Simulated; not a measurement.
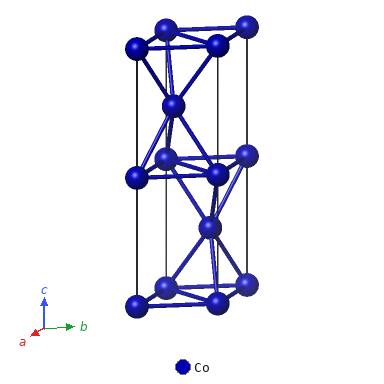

System: Co, space group P6_3/mmc (No. 194). The picture shows the conventional cell.

The given structure:
```
Co
1.0
     2.49160    0.00000    0.00000
    -1.24580    2.15780    0.00000
     0.00000    0.00000    8.09330
Co
4
Direct
  0.00000 0.00000 0.00000
  0.33333 0.66667 0.25000
  0.00000 0.00000 0.50000
  0.66667 0.33333 0.75000
```

Input of one of the runs behind the figure:
```
crystal:
  lattice:
    - [2.462790662, 0.0, 0.0]
    - [-1.231395331, 2.1328392775, 0.0]
    - [0.0, 0.0, 7.9986884628]
  atoms:
    - { symbol: Co, position: [0.0, 0.0, 0.0], spin: 1.85 }
    - { symbol: Co, position: [0.3333333333, 0.6666666667, 0.25], spin: 1.87 }
    - { symbol: Co, position: [0.0, 0.0, 0.5], spin: 1.85 }
    - { symbol: Co, position: [0.6666666667, 0.3333333333, 0.75], spin: 1.87 }
basis:
  ecutwfc: 420
kpoints:
  mp_grid: { grid: [18, 18, 6] }
hamiltonian:
  xc: pbe
scf:
  occupations: { method: gaussian, width: 0.1 }
output:
  forces: true
  stress: true
  eigenvalues: true
  populations: true
  write_density: true
  write_potential: true
  elf: true
  volumetric_format: npy
magnetization:
  spin_polarized: true
relax:
  adjacent_minimum: "off"
  f_tol: 0.008
  max_steps: 50
  cell: { stress_tol: 0.08, p_target: 8.0 }
```

Run as:
```bash
dft run input.yaml --threads 1 --pin off --max-ram 2560MiB --backend cpu --events-out ev --progress --plain --runs-dir out
```

Calculation: volume, enthalpy and cell of a crystal along a series of hydrostatic pressures at zero temperature, keeping its symmetry; changes are against the given cell; the k mesh follows the cell and the gap; plane waves with PAW datasets, Γ-centred k mesh. Level: PBE, collinear spin. The state reached is ferromagnetic.

wave cutoff 420 eV; occupations Gaussian; k mesh at zero pressure 18×18×6; smearing width at zero pressure 0.1 eV.

The change of b equals the change of a.

Describe the result: the volume change and change of a against applied pressure. The applied pressure takes the values −3, 0, 3, 8, 15, 30, 60 GPa.

The volume change falls from 1.45 % at applied pressure −3 GPa to −16.62 % at 60 GPa. The change of a falls from 0.48 % at applied pressure −3 GPa to −5.81 % at 60 GPa. The solid is metallic at every point.

```
applied pressure (GPa)  volume change (%)  change of a (%)
                    -3               1.45             0.48
                     0               0.00             0.00
                     3              -1.34            -0.44
                     8              -3.37            -1.12
                    15              -5.86            -1.96
                    30             -10.22            -3.46
                    60             -16.62            -5.81
```

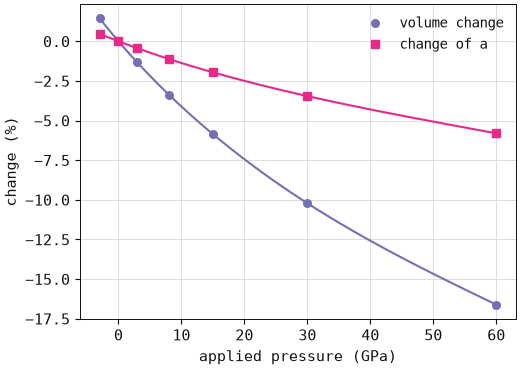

Caveats: far from the equilibrium volume.

Cost: 7 timed runs behind this (inputs of 4 atoms) took 2.9 to 5.8 min of wall time each (median 3.5 min), on one thread of Arm Neoverse V2. Of these: PBE cell relaxation, 5.8 min. The hosts were shared with other jobs. The program was a development build.
